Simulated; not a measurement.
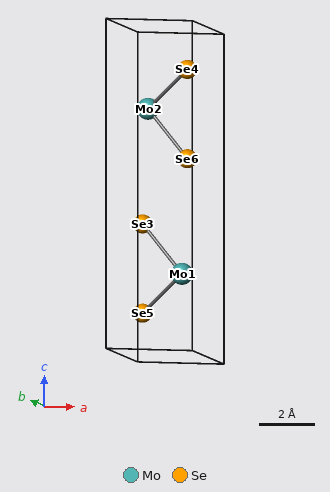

The structure (ball-and-stick view of the cell of the calculation, seen slightly off an axis; atoms are numbered from 1 in the order of the input). An atom can appear more than once, as a periodic image.

**Two runs on MoSe2**

System: MoSe2 (6 atoms in the cell).
Method of run A: DFT PBEsol+D3(BJ), scalar-relativistic, plane waves, PAW, PAW set soft_1, no spin polarisation.

The structure derives from a Materials Project entry. Text and figures count atoms from 1; the logs count them from 0 in places.

Input, run A:
```yaml
crystal:
  lattice:
    - [3.2276433585, 0.0, 0.0]
    - [-1.6138216793, 2.7952211428, 0.0]
    - [0.0, 0.0, 12.3502883937]
  atoms:
    - { symbol: Mo, position: [0.7091736705, 0.5344300152, 0.2498628015] }
    - { symbol: Mo, position: [0.2908263295, 0.4655699848, 0.7501371985] }
    - { symbol: Se, position: [0.3760589033, 0.8687973644, 0.3851220739] }
    - { symbol: Se, position: [0.6239846352, 0.1314086121, 0.8853945422] }
    - { symbol: Se, position: [0.3760153648, 0.8685913879, 0.1146054578] }
    - { symbol: Se, position: [0.6239410967, 0.1312026356, 0.6148779261] }
basis:
  ecutwfc: 420
kpoints:
  mp_grid: { grid: [9, 9, 4] }
hamiltonian:
  xc: pbesol
  pseudopotentials: { kind: paw, paw: { folder: soft_1 } }
  dispersion: d3bj
scf:
  occupations: { method: gaussian, width: 0.05 }
output:
  forces: true
  stress: true
  eigenvalues: true
```

Command:
```bash
dft run input.yaml --threads 2 --pin off --max-ram 4096MiB --backend cpu --events-out ev --progress --plain --runs-dir out
```

Hardware: 2 threads of Arm Neoverse N1, 98 GiB of memory available, shared host.

Output, shortened to warnings, some set-up lines, iterations and results (run A):
```
Warning: [file] the record states the generating functional pbe (its physics header spells it `PBE`), which answers neither for hamiltonian.xc's functional nor for the pbesol family's — results may be inconsistent (PPs are generated against a specific XC)
Warning: [file] the record states the generating functional pbe (its physics header spells it `PBE`), which answers neither for hamiltonian.xc's functional nor for the pbesol family's — results may be inconsistent (PPs are generated against a specific XC)
Basis set: ecut = 420 eV, 2225 PW (Γ), exchange–correlation on 48×48×180 points (8 copies of the dense FFT grid, shifted against one another)
Symmetry: 2 space group operations
k-points: 163 of 324
Initial density: superposition of atomic densities (chi_scale 0.1, normalization cell, long waves kept (reshape's long-wave potential 0.07 eV rms))
[...]
SCF iter   1: F=—  HF=-31500.142202 eV  |F-HF|=—  |Δ(HF+E_count)|=         —  Δρ=4.53e-2  dr2=6.99e0  ethr=3.10e-3  ⟨swp⟩=6.6  Hψ=32959  notcnv=0  defer=2
SCF iter   2: F=—  HF=-31498.925142 eV  |F-HF|=—  |Δ(HF+E_count)|=    1.22e0  Δρ=2.59e-2  dr2=2.19e0  ethr=3.10e-3  ⟨swp⟩=2.1  Hψ=13049  notcnv=0  defer=313
SCF iter   3: F=—  HF=-31498.383633 eV  |F-HF|=—  |Δ(HF+E_count)|=   5.42e-1  Δρ=4.45e-3  dr2=2.45e-2  ethr=2.38e-3  ⟨swp⟩=2.6  Hψ=12600  notcnv=0  defer=313
SCF iter   4: F=—  HF=-31498.382269 eV  |F-HF|=—  |Δ(HF+E_count)|=   1.36e-3  Δρ=1.30e-3  dr2=3.29e-3  ethr=2.66e-5  ⟨swp⟩=2.0  Hψ=18310  notcnv=0  defer=201
SCF iter   5: F=—  HF=-31498.381224 eV  |F-HF|=—  |Δ(HF+E_count)|=   1.05e-3  Δρ=6.58e-4  dr2=6.19e-4  ethr=3.58e-6  ⟨swp⟩=2.0  Hψ=15936  notcnv=0  defer=201
SCF iter   6: F=—  HF=-31498.381370 eV  |F-HF|=—  |Δ(HF+E_count)|=   1.46e-4  Δρ=1.70e-4  dr2=4.75e-5  ethr=6.73e-7  ⟨swp⟩=2.0  Hψ=15936  notcnv=0  defer=201
SCF iter   7: F=—  HF=-31498.381382 eV  |F-HF|=—  |Δ(HF+E_count)|=   1.20e-5  Δρ=5.92e-5  dr2=2.48e-6  ethr=5.16e-8  ⟨swp⟩=2.0  Hψ=15161  notcnv=0  defer=201
SCF iter   8: F=—  HF=-31498.381384 eV  |F-HF|=—  |Δ(HF+E_count)|=   1.93e-6  Δρ=1.43e-5  dr2=1.56e-7  ethr=2.70e-9  ⟨swp⟩=2.0  Hψ=11697  notcnv=0  defer=201
SCF iter   9: F=-31498.381384 eV  HF=-31498.381384 eV  |F-HF|=1.69e-9  |Δ(HF+E_count)|=   9.86e-8  Δρ=3.44e-6  dr2=8.59e-9  ethr=1.09e-10  ⟨swp⟩=10.7  Hψ=36195  notcnv=0
SCF 1 converged in 9 iterations: F = -31498.381384 eV  dr2 = 8.59e-9
SCF converged after 9 iterations
Free energy (F): -31498.381384 eV
Harris-Foulkes:  -31498.381384 eV  (|F-HF|=1.69e-9)
Internal energy: -31498.381384 eV  (E = F + TS)
E sigma→0 (E₀):  -31498.381384 eV
Fermi energy:    13.974606 eV
--- Per-component energies (eV) ---
  E_band       = -1537.175391
  E_kinetic    = 1297.317712
  E_local      = -11758.834622  (includes V_loc(G=0)·N_el)
  E_nonlocal   = -1109.441261
  E_hartree    = 5958.966796
  E_xc         = -693.544504
  E_vxc        = -806.146761  (∫ρ·V_xc dr)
  E_paw        = -14653.705330  (= ΣΔE_a)
  E_vpaw       = -1078.002734  (= ΣTr[D̂ρ^β])
  E_aug_tail   = -0.001383  (compensation charges beyond the density's cutoff)
  E_ewald      = -10540.808619
  E_disp       = -2.782581  (pairwise vdW)
  E_core_change = 4.452407  (= ΣΔE_core)
  E_smearing   = -0.000000  (= −TS)
  E_closure    = -0.000000  (closes the sum)
  Σ components = -31498.381384   (vs F -31498.381384, Δ=0.00e0)
--- Forces (eV/Å), atoms counted from 1 ---
  atom   1  Mo    -0.05597753    -0.16919561     0.00241929
  atom   2  Mo     0.05597753     0.16919561    -0.00241929
  atom   3  Se    -0.11521988    -0.26187688    -0.53786960
  atom   4  Se     0.11904507     0.26246460    -0.55064585
  atom   5  Se    -0.11904507    -0.26246460     0.55064585
  atom   6  Se     0.11521988     0.26187688     0.53786960
  max |Σ_I F_I| component: 1.11e-16 eV/Å
--- Stress (GPa, compression-positive) ---
        0.949979       0.634352      -0.004095
        0.634352       0.636731      -0.053397
       -0.004095      -0.053397       5.651224
  P = ⅓ Tr σ = 2.4126 GPa (24.126 kbar)
```

The input of run B differs as follows (lines with − go, lines with + come):
```diff
+  max_iter: 75
+magnetization:
+  spin_polarized: true
+  initial_magnetization: 7
```

Predict how the results change.

The energy is the same within 0.01 meV per atom. With spin allowed, the absolute moment of the cell comes to 0.00 μB. The SCF takes 12 iterations against 9. On the same kind of shared host run B took about 2.9 times as long.

Output, shortened to warnings, some set-up lines, iterations and results (run B):
```
Warning: [file] the record states the generating functional pbe (its physics header spells it `PBE`), which answers neither for hamiltonian.xc's functional nor for the pbesol family's — results may be inconsistent (PPs are generated against a specific XC)
Warning: [file] the record states the generating functional pbe (its physics header spells it `PBE`), which answers neither for hamiltonian.xc's functional nor for the pbesol family's — results may be inconsistent (PPs are generated against a specific XC)
WARN: the starting moments were not kept: the SCF closed with an absolute magnetisation of 8.4e-8 μB, where they sum to 7 μB in size (6 sites). That is at most 0.1 of that sum. Measured as dr2_m measures the in/out step, that magnetisation stands 6.3e-16 eV from none, at or under the dr2_threshold of 1.0e-7 eV: it is no larger than a step whose dr2_m would equal this threshold. The system may …
Basis set: ecut = 420 eV, 2225 PW (Γ), exchange–correlation on 48×48×180 points (8 copies of the dense FFT grid, shifted against one another)
Symmetry: 2 space group operations
k-points: 163 of 324
Initial density: superposition of atomic densities (chi_scale 0.1, normalization cell)
[...]
SCF iter   1: F=—  HF=-31490.786326 eV  |F-HF|=—  |Δ(HF+E_count)|=         —  Δρ=3.91e-2 (↑2.28e-2 ↓3.91e-2)  dr2=2.10e0  dr2_m=7.06e-1  M=7.000 μB ∫|m|=7.044 μB  β_m=0.30  …
SCF iter   2: F=—  HF=-31498.914156 eV  |F-HF|=—  |Δ(HF+E_count)|=         —  Δρ=5.28e-2 (↑5.28e-2 ↓4.05e-2)  dr2=2.68e0  dr2_m=1.79e0  M=0.017 μB ∫|m|=0.145 μB  β_m=0.30  …
SCF iter   3: F=—  HF=-31498.549865 eV  |F-HF|=—  |Δ(HF+E_count)|=   3.64e-1  Δρ=3.68e-2 (↑3.68e-2 ↓2.90e-2)  dr2=1.32e0  dr2_m=8.81e-1  M=0.003 μB ∫|m|=0.098 μB  β_m=0.64  …
SCF iter   4: F=—  HF=-31498.385622 eV  |F-HF|=—  |Δ(HF+E_count)|=   1.64e-1  Δρ=2.73e-3 (↑2.73e-3 ↓2.40e-3)  dr2=2.28e-2  dr2_m=2.63e-4  M=0.000 μB ∫|m|=0.008 μB  β_m=0.82  …
SCF iter   5: F=—  HF=-31498.381274 eV  |F-HF|=—  |Δ(HF+E_count)|=   4.35e-3  Δρ=5.17e-4 (↑5.17e-4 ↓5.05e-4)  dr2=2.09e-3  dr2_m=4.39e-6  M=0.000 μB ∫|m|=0.002 μB  β_m=0.81  …
SCF iter   6: F=—  HF=-31498.381310 eV  |F-HF|=—  |Δ(HF+E_count)|=   3.58e-5  Δρ=2.54e-4 (↑2.54e-4 ↓2.33e-4)  dr2=4.62e-4  dr2_m=2.58e-6  M=-0.000 μB ∫|m|=0.001 μB  β_m=0.82  …
SCF iter   7: F=—  HF=-31498.381348 eV  |F-HF|=—  |Δ(HF+E_count)|=   3.80e-5  Δρ=9.98e-5 (↑9.98e-5 ↓9.18e-5)  dr2=5.86e-5  dr2_m=2.79e-7  M=-0.000 μB ∫|m|=0.000 μB  β_m=0.91  …
SCF iter   8: F=—  HF=-31498.381378 eV  |F-HF|=—  |Δ(HF+E_count)|=   3.05e-5  Δρ=3.51e-5 (↑3.42e-5 ↓3.51e-5)  dr2=1.11e-5  dr2_m=2.35e-9  M=-0.000 μB ∫|m|=0.000 μB  β_m=0.96  …
SCF iter   9: F=—  HF=-31498.381383 eV  |F-HF|=—  |Δ(HF+E_count)|=   4.96e-6  Δρ=1.31e-5 (↑1.25e-5 ↓1.31e-5)  dr2=1.29e-6  dr2_m=5.19e-10  M=-0.000 μB ∫|m|=0.000 μB  β_m=0.98 …
SCF iter  10: F=—  HF=-31498.381384 eV  |F-HF|=—  |Δ(HF+E_count)|=   2.00e-7  Δρ=3.62e-6 (↑3.59e-6 ↓3.62e-6)  dr2=1.13e-7  dr2_m=2.54e-11  M=-0.000 μB ∫|m|=0.000 μB  β_m=0.99 …
SCF iter  11: F=—  HF=-31498.381384 eV  |F-HF|=—  |Δ(HF+E_count)|=   6.20e-8  Δρ=1.36e-6 (↑1.36e-6 ↓1.36e-6)  dr2=1.97e-8  dr2_m=3.07e-12  M=0.000 μB ∫|m|=0.000 μB  β_m=0.99  …
SCF iter  12: F=-31498.381384 eV  HF=-31498.381384 eV  |F-HF|=1.25e-9  |Δ(HF+E_count)|=   2.68e-9  Δρ=2.17e-7 (↑2.17e-7 ↓2.17e-7)  dr2=9.38e-10  dr2_m=3.03e-14  M=0.000 μB …
SCF 1 converged in 12 iterations: F = -31498.381384 eV  dr2 = 9.38e-10
WARN: the starting moments were not kept: the SCF closed with an absolute magnetisation of 8.4e-8 μB, where they sum to 7 μB in size (6 sites). That is at most 0.1 of that sum. Measured as dr2_m measures the in/out step, that magnetisation stands 6.3e-16 eV from none, at or under the dr2_threshold …
SCF converged after 12 iterations
Magnetization: 0.0000 μB (46.0000 up, 46.0000 down)
Absolute magnetization: 0.0000 μB (∫|ρ↑−ρ↓|, with the PAW one-centre terms)
Spin contamination: 0.0000 ħ² per cell (⟨S²⟩ above its minimum at these occupations)
Per-site moments (μB) at R_I (Å): [(9.98337793913596e-9, 1.0314428701194631), (9.983377954155146e-9, 1.0314428701194633), (-1.0850053039590528e-9, 1.0314428701194631), (-1.3281249521008813e-9, 1.0316130123935567), (-1.3281250689972321e-9, 1.0316130123935565), (-1.0850053247828617e-9, …
Free energy (F): -31498.381384 eV
Harris-Foulkes:  -31498.381384 eV  (|F-HF|=1.25e-9)
Internal energy: -31498.381384 eV  (E = F + TS)
E sigma→0 (E₀):  -31498.381384 eV
Fermi energy:    13.974599 eV
--- Per-component energies (eV) ---
  E_band       = -1537.178900
  E_kinetic    = 1297.317738
  E_local      = -11758.834982  (includes V_loc(G=0)·N_el)
  E_nonlocal   = -1109.442946
  E_hartree    = 5958.967105
[...]
```

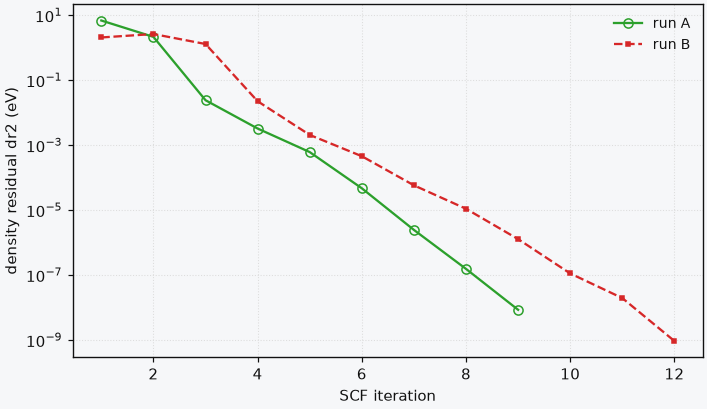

Convergence of the two runs: density residual dr2 against the SCF iteration. Run A takes 9 iterations in all, and run B takes 12.

The two runs side by side:

```tsv
quantity	run A	run B
outcome	converged	converged
free energy per atom (eV)	−5249.7302	−5249.7302
gap on the mesh (eV)	0.41	0.41
pressure (GPa)	2.41	2.41
largest force (eV/Å)	0.622	0.622
SCF iterations	9	12
irreducible k-points	163	163
plane waves at Γ	2225	2225
net moment of the cell (μB)	–	0.00
absolute moment of the cell (μB)	–	0.00
wall time (shared host)	60 s	2.9 min
```

For run A: Warnings: the PAW datasets were made with another functional. For run B: This input holds a deliberate fault: a spin that needn't suit the system (`magnetization`). It hardly changed the energy here: the run converged to that of the sound run within 1 meV per atom. Warnings: the PAW datasets were made with another functional; starting moments were lost or changed.
